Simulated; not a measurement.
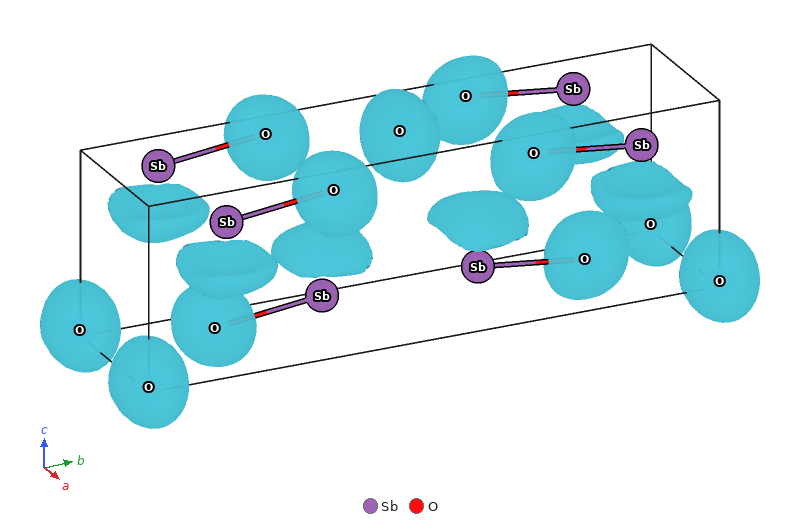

*Sb2O3. Isosurface of the ELF at 0.65 (cyan), seen at an oblique angle. Core shells and regions of very low density are left out. Sticks mark near contacts.*

Space group Pmmn; a structure taken from a database or generated by program, which may or may not match a known phase.

All numbers below come from an electronic-structure code, DFT PBE, scalar-relativistic, plane waves, PAW.

Core electrons are frozen (PAW), and the valence fields are smoothed inside the atomic spheres.

> Describe the localisation domains.

At this value the surface marks out four lobes on Sb, pointing away from the bonds (lone pairs) and six regions wrapped around O (the valence shell of each), counted in one cell of 10 atoms. Any copies at cell faces, edges or corners count once. Profiles from the grid: Sb–O (2.00 Å): the ELF peaks at about 0.80 in the valence shell of O, 0.6 Å from its nucleus, and is about 0.30 at the midpoint (no shared electron pair shows on this line). Sb–O (2.07 Å): the ELF peaks at about 0.80 in the valence shell of O, 0.6 Å from its nucleus, and is about 0.30 at the midpoint: no localised pair shows between them.

Cost: a run of the PBE cell relaxation behind this (10 atoms in its input) took 8.7 min (wall time) on one thread of Arm Neoverse V2, with a peak memory of 0.64 GiB. Command: `dft run input.yaml --threads 1 --pin off --max-ram 2560MiB --backend cpu --events-out ev --progress --plain --runs-dir out`. The host was shared with other jobs. The program was a development build.
